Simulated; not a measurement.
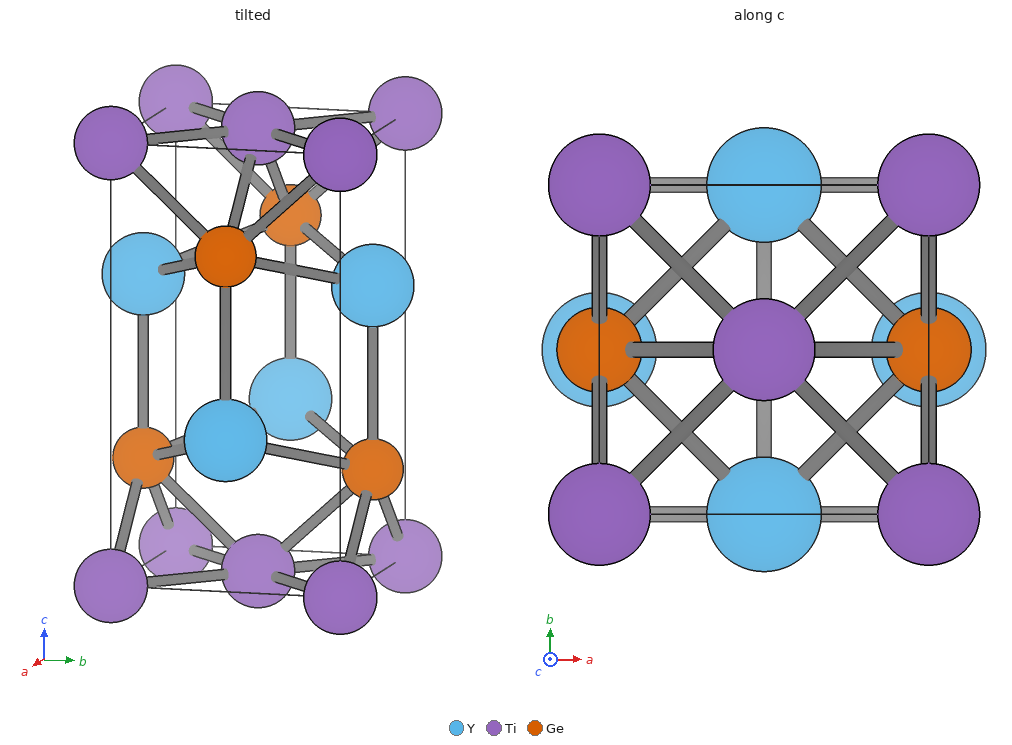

View slightly off an axis and along the c axis, drawn as a ball-and-stick model. The frame is the conventional unit cell; atoms at its boundary are shown with their periodic copies. Cell: a = 4.06 Å, b = 4.06 Å, c = 7.66 Å, α = 90.00°, β = 90.00°, γ = 90.00°.

Its origin is a structure as deposited in the Crystallography Open Database. Earlier steps of the study may have refined or changed the cell and positions. It was run through an electronic-structure code as a DFT input.

Question: Characterise what is shown.

Answer: The material is YTiGe. Space group: P4/nmm (No. 129). Lattice: primitive tetragonal. Prototype: PbFCl type. It has 6 atoms to the cell (2 Y, 2 Ti, 2 Ge). Y is coordinated by five Ge at about 3.0 to 3.2 Å. The coordination shell of Ti holds four Ti and four Ge (about 2.9 Å to Ti, 2.8 Å to Ge). Each Ge atom is coordinated by five Y and four Ti (about 3.0 to 3.2 Å to Y, 2.8 Å to Ti). The bonds build a three-dimensional framework.

Run with an electronic-structure code, DFT r2SCAN, scalar-relativistic, plane waves, PAW and these settings: plane waves up to 500 eV, a 10×10×6 sampling of the Brillouin zone, Gaussian smearing of 0.1 eV, no spin polarisation.

Question: Does it come out as a metal, or with a gap?

Answer: A metal: bands cross the Fermi level.

Question: What does a Bader analysis give?

Answer: Y +1.55 e; Ti +0.72 e; Ge -2.26 e.

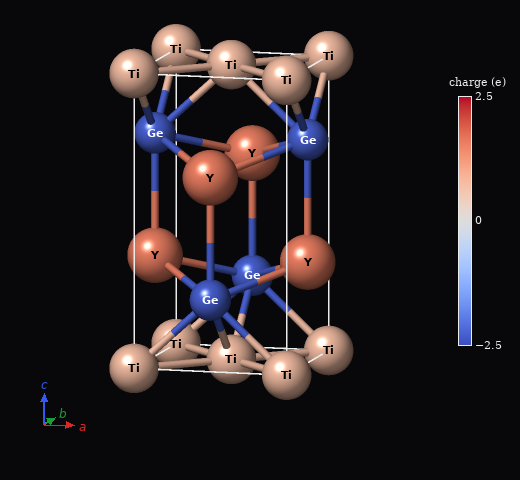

The atoms coloured by those charges. The run's cell of 6 atoms is drawn.

Question: Are forces and stress small enough to call this relaxed?

Answer: Yes. All forces vanish to within 0.01 eV/Å. The pressure is 0.0 GPa, close to zero.

A run of the r2SCAN single point behind this (6 atoms in its input) took 3.1 min on one thread of Arm Neoverse V2, with a peak memory of 1.3 GiB. Launch command: `dft run input.yaml --threads 1 --pin off --max-ram 2560MiB --backend cpu --events-out ev --progress --plain --runs-dir out`. The host was shared with other jobs. The program was a development build.
